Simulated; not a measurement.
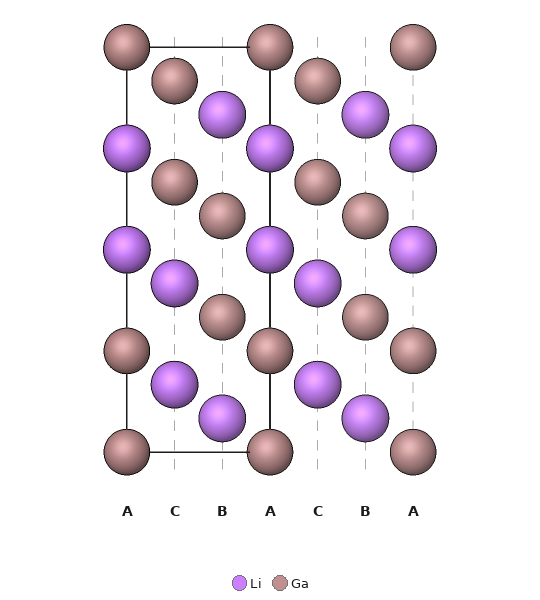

The picture looks along a close-packed row of the hexagonal mesh; [111] points upwards. The dashed lines mark the three columns A (0, 0), B (1/3, 2/3) and C (2/3, 1/3). The box is the hexagonal cell of the face-centred cubic lattice. The sequence starts with the first layer at or above the cell's origin.

LiGa. Coordinates: the end point of a relaxation with DFT PBE+D3(BJ), scalar-relativistic, plane waves, PAW.

Give the sequence of layers in one repeat, with element and column.

Ga(A) – Li(B) – Li(C) – Ga(A) – Ga(B) – Li(C) – Li(A) – Ga(B) – Ga(C) – Li(A) – Li(B) – Ga(C) (twelve layers in 10.57 Å).

Time and hardware: the PBE+D3(BJ) cell relaxation behind this took 31 s of wall time on one thread of Arm Neoverse V1. Shared host; development build.
